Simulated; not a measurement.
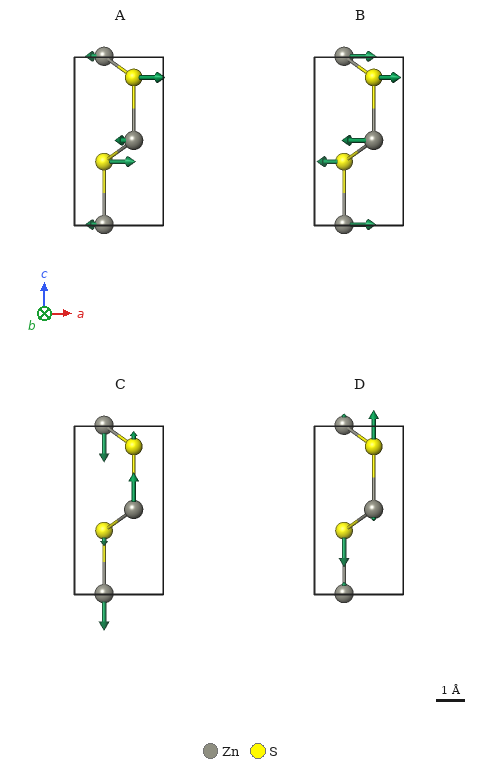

Four optical modes of a crystal of ZnS relaxed at 3 GPa at the zone centre, in no order (one member of each degenerate set). The green arrows give the relative displacements of the atoms. Style: ball-and-stick. Shown: the cell of the calculation, along the b axis.

Theory: DFT PBE, scalar-relativistic, plane waves, PAW. Set-up: plane-wave cutoff 420 eV; k-point mesh 12 × 12 × 6; occupations fixed; target pressure 3 GPa; no spin polarisation.

Frequencies are those without the non-analytic (LO–TO) term.

### Order them from the lowest to the highest frequency (imaginary ones first).

B (67 cm⁻¹), C (195 cm⁻¹), A (281 cm⁻¹), D (340 cm⁻¹). B, E₂: All motion is along a; atoms of one kind move against one another, with no net shift of any sublattice; it mainly bends the S–Zn bonds; the kinetic energy is shared as Zn 74 %, S 26 %. C, B₁: All motion is along c; atoms of one kind move against one another, with no net shift of any sublattice; the kinetic energy is shared as Zn 96 %, S 4 %. A, E₁: The S sublattice moves against the Zn sublattice, along a; it stretches short S–Zn bonds (2.33 Å); the kinetic energy is shared as S 67 %, Zn 33 %. D, B₁: All motion is along c; atoms of one kind move against one another, with no net shift of any sublattice; it stretches short S–Zn bonds (2.33 Å); the kinetic energy is shared as S 96 %, Zn 4 %.

Run time: the PBE phonon run behind this took 4.9 min of wall time on one thread of Intel Xeon Platinum 8488C (Sapphire Rapids), with a peak memory of 2 GiB. The command was `dft run input.yaml --threads 1 --pin off --max-ram 3072MiB --backend cpu --events-out ev --progress --plain --runs-dir out`. The host was shared with other jobs. The program was a development build.
